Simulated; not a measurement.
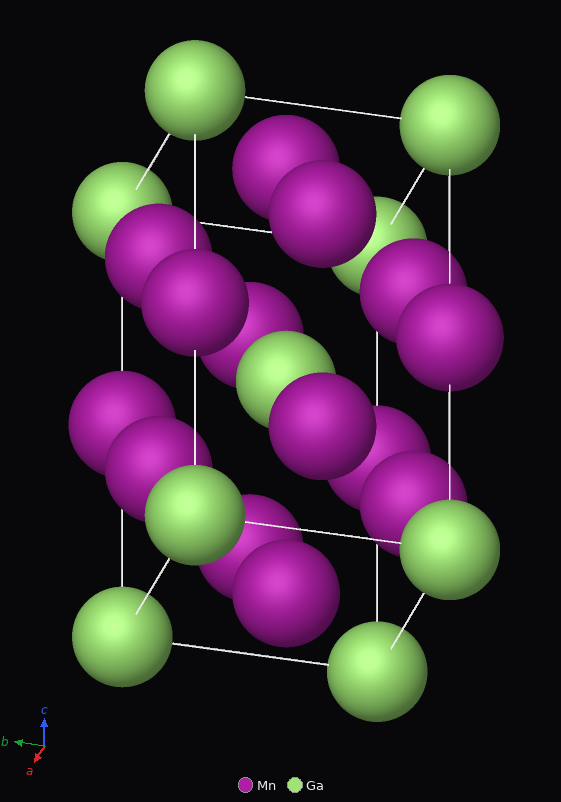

Structure drawing (spheres-only), viewed from a general direction. One conventional unit cell is outlined, and atoms on its boundary appear in each equivalent place.

Explain the picture.

The solid is Mn₃Ga. The structure has I4/mmm (No. 139) symmetry and a body-centred tetragonal lattice. The cell comprises 2 formula units: 6 Mn, 2 Ga. The coordination shell of Mn holds eight Mn and four Ga in a cuboctahedral arrangement. Ga is surrounded by twelve Mn in a cuboctahedral arrangement.

The structure was taken from a structure listed in the Materials Project. Earlier steps of the study may have refined or changed the cell and positions. A calculation with the program used it as input.

Run time: the PBE single point behind this (4 atoms in its input) took 11 s of wall time on 2 threads (processor not recorded). The program was a development build.
